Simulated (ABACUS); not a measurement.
# Electronic-structure run, with input and output: Cu (part 2 of 2)

The same run, continued: Cu (Fm-3m, 1 atom in the cell); Kohn-Sham DFT of a periodic cell, revPBE, PseudoDojo NC SR 0.5 PBE stringent, no spin polarisation (ABACUS 3.10.1); cutoff 1428.6 eV, 10×10×10 k-mesh, fermi-dirac of 0.05 eV. The structure derives from an entry of the Crystallography Open Database.

Geometry of the input (Å; fractional positions):
```
0.0000  1.8075  1.8075
1.8075  0.0000  1.8075
1.8075  1.8075  0.0000
Cu 0.0000  0.0000  0.0000
```

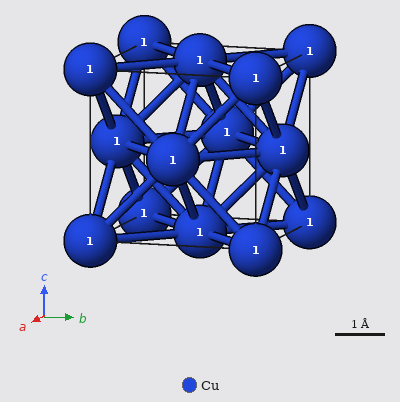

Figure 1. The structure as given in the input (ball-and-stick view of the cell 4 times as large as that of the calculation, set on its symmetry axes, seen slightly off an axis; atoms are numbered from 1 in the order of the input).

The program's output, continued
```
----------------------------------------------------------

 PW ALGORITHM --------------- ION=   1  ELEC=   4--------------------------------

 Density error is 0.000194323241817
                          Error Threshold = 2.4055032536e-06
----------------------------------------------------------
     Energy           Rydberg                 eV
----------------------------------------------------------
 E_KohnSham     -386.6659252238      -5260.8598054853
 E_Harris       -386.8761931729      -5263.7206477005
 E_Fermi        1.2547841710         17.0722144859
----------------------------------------------------------

 PW ALGORITHM --------------- ION=   1  ELEC=   5--------------------------------

 Density error is 0.000265924476892
                          Error Threshold = 1.0227539043e-06
----------------------------------------------------------
     Energy           Rydberg                 eV
----------------------------------------------------------
 E_KohnSham     -386.6658178721      -5260.8583448914
 E_Harris       -386.9167674881      -5264.2726895794
 E_Fermi        1.2550910213         17.0763893979
----------------------------------------------------------

 PW ALGORITHM --------------- ION=   1  ELEC=   6--------------------------------

 Density error is 2.85603088161e-06
                          Error Threshold = 1.0227539043e-06
----------------------------------------------------------
     Energy           Rydberg                 eV
----------------------------------------------------------
 E_KohnSham     -386.6658530072      -5260.8588229282
 E_Harris       -386.6974170539      -5261.2882738158
 E_Fermi        1.2535519176         17.0554488177
----------------------------------------------------------

 PW ALGORITHM --------------- ION=   1  ELEC=   7--------------------------------

 Density error is 4.57732109799e-08
                          Error Threshold = 1.50317414822e-08
----------------------------------------------------------
     Energy           Rydberg                 eV
----------------------------------------------------------
 E_KohnSham     -386.6658537965      -5260.8588336672
 E_Harris       -386.6639721344      -5260.8332323414
 E_Fermi        1.2532147819         17.0508618520
----------------------------------------------------------

 PW ALGORITHM --------------- ION=   1  ELEC=   8--------------------------------

 Density error is 1.19896375511e-08
                          Error Threshold = 2.40911636736e-10
----------------------------------------------------------
     Energy           Rydberg                 eV
----------------------------------------------------------
 E_KohnSham     -386.6658537938      -5260.8588336310
 E_Harris       -386.6644316145      -5260.8394838885
 E_Fermi        1.2532150728         17.0508658093
----------------------------------------------------------

 PW ALGORITHM --------------- ION=   1  ELEC=   9--------------------------------

 Density error is 4.44050937832e-10
                          Error Threshold = 6.31033555322e-11
----------------------------------------------------------
     Energy           Rydberg                 eV
----------------------------------------------------------
 E_KohnSham     -386.6658537962      -5260.8588336637
 E_KS(sigma->0) -386.6656735642      -5260.8563814811
 E_Harris       -386.6660393822      -5260.8613586909
 E_band         -25.8969641983       -352.3462739984
 E_one_elec     -215.1541163922      -2927.3219310891
 E_Hartree      119.1300612087       1620.8476355271
 E_xc           -48.3565602930       -657.9247556652
 E_Ewald        -242.2848778557      -3296.4548780713
 E_entropy(-TS) -0.0003604641        -0.0049043652
 E_descf        0.0000000000         0.0000000000
 E_exx          0.0000000000         0.0000000000
 E_Fermi        1.2532242702         17.0509909468
----------------------------------------------------------

 charge density convergence is achieved
 final etot is -5260.8588337 eV
 EFERMI = 17.050990947 eV

 STATE ENERGY(eV) AND OCCUPATIONS    NSPIN == 1
 1/12 kpoint (Cartesian) = 0.0000 0.0000 0.0000 (1459 pws)
       1       -95.4498     0.00200000
       2       -52.7936     0.00200000
       3       -52.7936     0.00200000
       4       -52.7936     0.00200000
       5        7.73161     0.00200000
       6        14.1603     0.00200000
       7        14.1603     0.00200000
       8        14.1603     0.00200000
       9        15.0017     0.00200000
      10        15.0017     0.00200000
      11        39.7376        0.00000
      12        42.4026        0.00000
      13        42.4026        0.00000
      14        42.4026        0.00000
      15        44.7664        0.00000
      16        44.7664        0.00000
      17        44.7664        0.00000
      18        48.5314        0.00000
      19        53.5196        0.00000
      20        53.5196        0.00000

 2/12 kpoint (Cartesian) = 0.027663 0.027663 0.027663 (1441 pws)
       1       -95.4484      0.0160000
       2       -52.8039      0.0160000
       3       -52.7952      0.0160000
       4       -52.7952      0.0160000
       5        8.09410      0.0160000
       6        14.0850      0.0160000
       7        14.2253      0.0160000
       8        14.2253      0.0160000
       9        14.9785      0.0160000
      10        14.9785      0.0160000
      11        37.1969        0.00000
      12        40.4894        0.00000
      13        41.4712        0.00000
      14        41.4712        0.00000
      15        46.1925        0.00000
      16        46.1925        0.00000
      17        46.6722        0.00000
      18        50.6941        0.00000
      19        50.6941        0.00000
      20        51.0059        0.00000

 3/12 kpoint (Cartesian) = 0.055325 0.055325 0.055325 (1429 pws)
       1       -95.4450      0.0160000
       2       -52.8308      0.0160000
       3       -52.7992      0.0160000
       4       -52.7992      0.0160000
       5        9.13578      0.0160000
       6        13.9313      0.0160000
       7        14.3234      0.0160000
       8        14.3234      0.0160000
       9        14.9990      0.0160000
      10        14.9990      0.0160000
      11        32.0520        0.00000
      12        39.9616        0.00000
      13        40.3563        0.00000
      14        40.3563        0.00000
      15        46.6940        0.00000
      16        46.7752        0.00000
      17        46.7752        0.00000
      18        49.7542        0.00000
      19        49.7542        0.00000
      20        54.7499        0.00000

 4/12 kpoint (Cartesian) = 0.082988 0.082988 0.082988 (1438 pws)
       1       -95.4407      0.0160000
       2       -52.8639      0.0160000
       3       -52.8042      0.0160000
       4       -52.8042      0.0160000
       5        10.6304      0.0160000
       6        13.9636      0.0160000
       7        14.2804      0.0160000
       8        14.2804      0.0160000
       9        15.2080      0.0160000
      10        15.2080      0.0160000
      11        27.2131        0.00000
      12        39.1866        0.00000
      13        39.6366        0.00000
      14        39.6366        0.00000
      15        44.4574        0.00000
      16        44.4574        0.00000
      17        46.9501        0.00000
      18        53.0495        0.00000
      19        53.0495        0.00000
      20        57.2666        0.00000

 5/12 kpoint (Cartesian) = 0.11065 0.11065 0.11065 (1435 pws)
       1       -95.4372      0.0160000
       2       -52.8906      0.0160000
       3       -52.8083      0.0160000
       4       -52.8083      0.0160000
       5        11.7902      0.0160000
       6        14.1764      0.0160000
       7        14.1764      0.0160000
       8        14.8662      0.0160000
       9        15.4634      0.0160000
      10        15.4634      0.0160000
      11        23.0913    5.47966e-55
      12        38.4811        0.00000
      13        39.3037        0.00000
      14        39.3037        0.00000
      15        42.7606        0.00000
      16        42.7606        0.00000
      17        47.3089        0.00000
      18        57.1107        0.00000
      19        57.1107        0.00000
      20        60.4043        0.00000

 6/12 kpoint (Cartesian) = 0.13831 0.13831 0.13831 (1458 pws)
       1       -95.4359     0.00800000
       2       -52.9007     0.00800000
       3       -52.8098     0.00800000
       4       -52.8098     0.00800000
       5        12.0641     0.00800000
       6        14.1303     0.00800000
       7        14.1303     0.00800000
       8        15.5719     0.00800000
       9        15.5719     0.00800000
      10        16.0694     0.00800000
      11        20.9165    2.12498e-36
      12        38.2073        0.00000
      13        39.2310        0.00000
      14        39.2310        0.00000
      15        42.1353        0.00000
      16        42.1353        0.00000
      17        47.4569        0.00000
      18        60.5519        0.00000
      19        60.5519        0.00000
      20        62.6208        0.00000

[... levels at 6 further k points ...]

------------------------------------------------------------------------------------------
 TOTAL-FORCE (eV/Angstrom)
------------------------------------------------------------------------------------------
                       Cu1         0.0000000000         0.0000000000         0.0000000000
------------------------------------------------------------------------------------------

----------------------------------------------------------------
 TOTAL-STRESS (KBAR)
----------------------------------------------------------------
        55.9746062416         0.0000000000         0.0000000000
         0.0000000000        55.9746062416        -0.0000000000
         0.0000000000        -0.0000000000        55.9746062416
----------------------------------------------------------------
 TOTAL-PRESSURE: 55.974606 KBAR

 --------------------------------------------
 !FINAL_ETOT_IS -5260.8588336636985332 eV
 --------------------------------------------
```

Standard output
```
ABACUS v3.10.1

               Atomic-orbital Based Ab-initio Computation at UStc

 dft_functional readin is: revpbe
 dft_functional in pseudopot file is: PBE
 Please make sure this is what you need

%%%%%%%%%%%%%%%%%%%%%%%%%%%%%%%%%%%%%%%%%%%%%%%%%%%%%%%%%%%%%%%%%%%%%%%%%%%%%%%%%%%%%%%%%%%%%%%%%%%%%%%%%
 Warning: the number of valence electrons in pseudopotential > 11 for Cu: [Ar] 3d10 4s1
 Pseudopotentials with additional electrons can yield (more) accurate outcomes, but may be less efficient.
 If you're confident that your chosen pseudopotential is appropriate, you can safely ignore this warning.
%%%%%%%%%%%%%%%%%%%%%%%%%%%%%%%%%%%%%%%%%%%%%%%%%%%%%%%%%%%%%%%%%%%%%%%%%%%%%%%%%%%%%%%%%%%%%%%%%%%%%%%%%

 UNIFORM GRID DIM        : 32 * 32 * 32
 UNIFORM GRID DIM(BIG)   : 32 * 32 * 32
 ---------------------------------------------------------
 Self-consistent calculations for electrons
 ---------------------------------------------------------
 SPIN    KPOINTS         PROCESSORS  THREADS
 1       47              4           4
 ---------------------------------------------------------
 Use plane wave basis
 ---------------------------------------------------------
 ELEMENT NATOM       XC
 Cu      1
 ---------------------------------------------------------
 Initial plane wave basis and FFT box
 ---------------------------------------------------------
 -------------------------------------------
 SELF-CONSISTENT :
 -------------------------------------------
 START CHARGE      : atomic
 ITER       ETOT/eV          EDIFF/eV         DRHO
 DA1     -5.25906805e+03   0.00000000e+00   2.6312e-01
 DA2     -5.25988495e+03  -8.16899523e-01   4.2757e-01
 DA3     -5.26084719e+03  -9.62243443e-01   4.5705e-04
 DA4     -5.26085981e+03  -1.26133891e-02   1.9432e-04
 DA5     -5.26085834e+03   1.46059388e-03   2.6592e-04
 DA6     -5.26085882e+03  -4.78036732e-04   2.8560e-06
 DA7     -5.26085883e+03  -1.07390212e-05   4.5773e-08
 DA8     -5.26085883e+03   3.61670153e-08   1.1990e-08
 DA9     -5.26085883e+03  -3.26906075e-08   4.4405e-10
----------------------------------------------------------------
 TOTAL-STRESS (KBAR)
----------------------------------------------------------------
        55.9746062416         0.0000000000         0.0000000000
         0.0000000000        55.9746062416        -0.0000000000
         0.0000000000        -0.0000000000        55.9746062416
----------------------------------------------------------------
 TOTAL-PRESSURE: 55.974606 KBAR
```

Key numbers

| quantity | value |
| --- | --- |
| outcome | converged |
| space group (tolerance 0.01 Å) | Fm-3m (225) |
| electrons treated | 19 |
| free energy | −5260.8588 eV |
| Fermi energy of the self-consistent step | 17.051 eV |
| gap on the k-point mesh | none (metallic) |
| pressure | 5.60 GPa |
| largest force (length of the vector) | under 0.001 eV/Å |

Notes

The cell is under a pressure of 5.6 GPa at this level, so it is not at its volume of zero pressure.

Hardware used: 4 MPI ranks of Intel Xeon Gold 6455B (Sapphire Rapids). The host was shared with other jobs.
